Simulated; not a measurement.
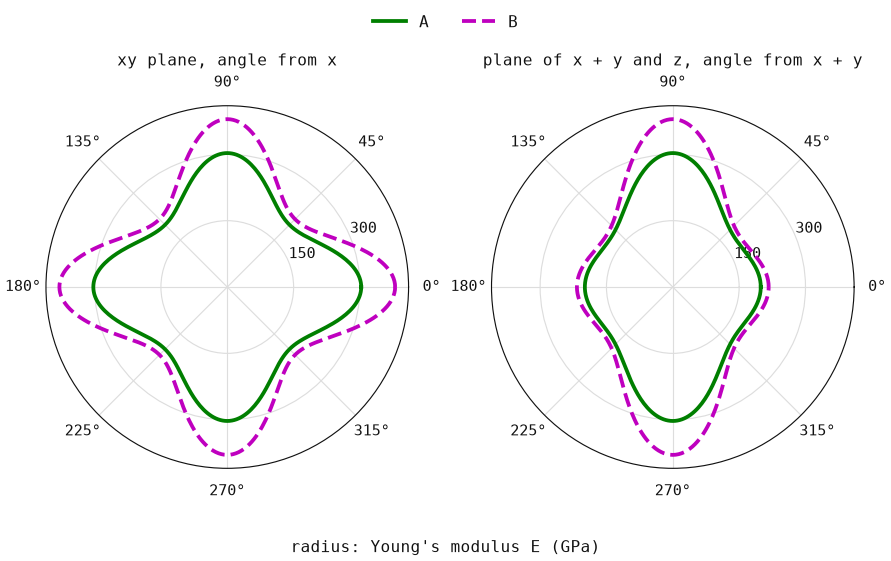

The figure compares two calculations of the directional Young's modulus. The first is for ZrPbO₃, space group Pm-3m (No. 221).

Starting cell:
```
CELL_PARAMETERS angstrom
4.05717 0.00000 0.00000
0.00000 4.05717 0.00000
0.00000 0.00000 4.05717
ATOMIC_POSITIONS crystal
Zr 0.00000 0.00000 0.00000
Pb 0.50000 0.50000 0.50000
O 0.50000 0.00000 0.00000
O 0.00000 0.00000 0.50000
O 0.00000 0.50000 0.00000
```

Method: elastic stress-strain coefficients at zero temperature from small strains of the given cell, Voigt order xx yy zz yz xz xy, Cartesian axes of the cell vectors; plane waves with PAW datasets, Γ-centred k mesh. Level: PBE, no spin polarisation.

- wave cutoff: 420 eV
- k mesh: 8×8×8
- occupations: fixed
- ions: relaxed
- strain amplitude: 0.002

In the second, the cell is expanded by 5.4 % in volume, to 14.08 Å³/atom.

**Which of A and B is the second calculation, and what did the change do?**

A. The bulk modulus falls from 230.5 to 185.7 GPa (−19 %), the shear modulus falls from 96.5 to 85.5 GPa (−11 %), the least Young's modulus over all directions falls from 189.7 to 178.5 GPa (−5.9 %) and the largest falls from 379.6 to 302.9 GPa (−20 %). The shift of the bulk modulus amounts to a pressure derivative K′ = −d ln K/d ln V of 4.08.

For both, limits of the calculation: cell is a saddle point at the zone centre.

Run times: two timed runs behind this (PBE elastic-constant; inputs of 5 atoms) needed 15 s of wall time each, on one thread of AMD EPYC 9R45 (Zen 5). Launch command: `dft run input.yaml --threads 1 --pin off --max-ram 3072MiB --backend cpu --events-out ev --progress --plain --runs-dir out`. The hosts were shared with other jobs. The program was a development build.
